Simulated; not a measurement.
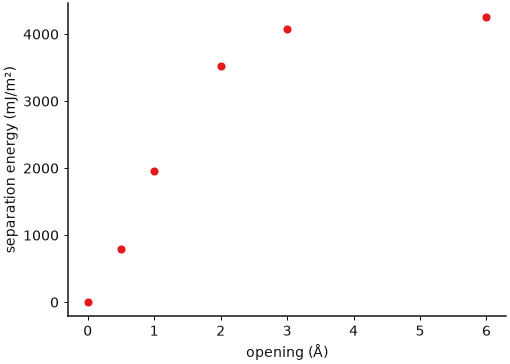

The figure shows the separation energy against opening for AlCu₃, space group Fm-3m (No. 225).

The given structure:
```xyz
12
Lattice="2.8835 -2.8835 0.0000 2.8835 0.0000 -2.8835 5.7669 5.7669 5.7669" Properties=species:S:1:pos:R:3 pbc="T T T"
Al    5.0461    2.1626    2.1626
Al    5.0461   -0.7209   -0.7209
Al    7.9295    2.1626    5.0461
Cu    7.9295    2.1626    2.1626
Cu    5.0461   -0.7209    2.1626
Cu    2.1626   -0.7209   -0.7209
Cu    6.4878    0.7209    0.7209
Cu    3.6043   -2.1626    0.7209
Cu    6.4878    3.6043    3.6043
Cu    9.3713    3.6043    3.6043
Cu    9.3713    0.7209    0.7209
Cu    3.6043    0.7209    0.7209
```

How it was computed, with an electronic-structure code: rigid opening of a crystal across a plane by lengthening cell vector c along the normal, one cut a cell, unrelaxed, by plane-wave density functional theory with PAW datasets, free energies less that of the undisturbed cell; scalar-relativistic. Level: PBEsol, no spin polarisation.

```tsv
setting	value
wave cutoff	420 eV
k mesh	13×13×5
occupations	Gaussian
smearing width	0.15 eV
k shift	(0, 0, 0) (mesh steps)
start	relaxed
height of the cut	0 (fraction of cell vector c)
```

What work of separation does the curve reach?

Answer. The energy levels off at about 4250 mJ/m², the work of separating the two rigid halves, or 2120 mJ/m² for each new face on average.

What does the separation energy do across the range?

Answer. It rises from 0.0 mJ/m² at opening 0.0 Å to 4249.3 mJ/m² at 6.0 Å.

What does the calculation give for the greatest sampled traction?

Answer. 23.2 GPa.

What does the calculation give for the opening at greatest traction?

Answer. 0.5 Å.

What does the calculation give for the spacing at cut?

Answer. 0.833 Å.

Timing: 6 of the runs behind this (PBEsol single point; inputs of 12 atoms) needed 47 s to 2 min of wall time each (median 92 s), on 2 threads of Intel Xeon Platinum 8488C (Sapphire Rapids). Launch command: `dft run input.yaml --threads 2 --pin off --max-ram 5120MiB --backend cpu --events-out ev --progress --plain --runs-dir out`. The hosts were shared with other jobs. The program was a development build.
